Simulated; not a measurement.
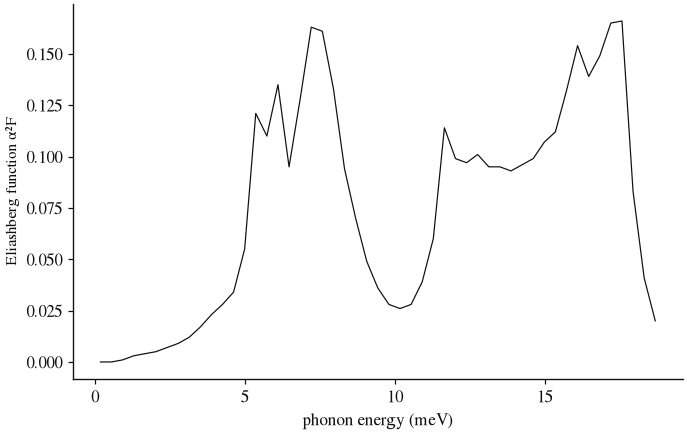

The picture above shows the Eliashberg function α²F against phonon energy.

How it was computed, with an electronic-structure code: plane-wave density functional theory, PAW datasets, Methfessel-Paxton smearing 0.2 eV: Eliashberg function alpha2F from a displaced supercell, averaged over each step of the axis. Level: PBE, no spin polarisation.

> For which of these solids was it computed?
A. TiOs, Pm-3m (No. 221), 14.8 Å³/atom
B. HgPd, P4/mmm (No. 123), 18.0 Å³/atom
C. YTl, Pm-3m (No. 221), 27.6 Å³/atom

C, YTl: Eliashberg function α²F from 0.000 to 0.166. The others give: HgPd, Eliashberg function α²F from 0.000 to 0.095; TiOs, Eliashberg function α²F from 0.000 to 0.102.

For HgPd, limits of the calculation: no spin-orbit coupling, which matters for these elements; not converged in the fine mesh; small supercell, couplings not converged in it.

For TiOs, limits of the calculation: no spin-orbit coupling, which matters for these elements; not converged in the fine mesh; small supercell, couplings not converged in it.

For YTl, limits of the calculation: no spin-orbit coupling, which matters for these elements; not converged in the fine mesh; small supercell, couplings not converged in it.

Cost: 3 timed runs behind this (PBE phonon) took 35 s to 2.4 min of wall time each, on 8 threads of Arm Neoverse V1 or Arm Neoverse V2. Launch command: `dft run input.yaml --threads 8 --pin off --max-ram 15360MiB --backend cpu --events-out ev --progress --plain --runs-dir out`. The hosts were shared with other jobs. The program was a development build.
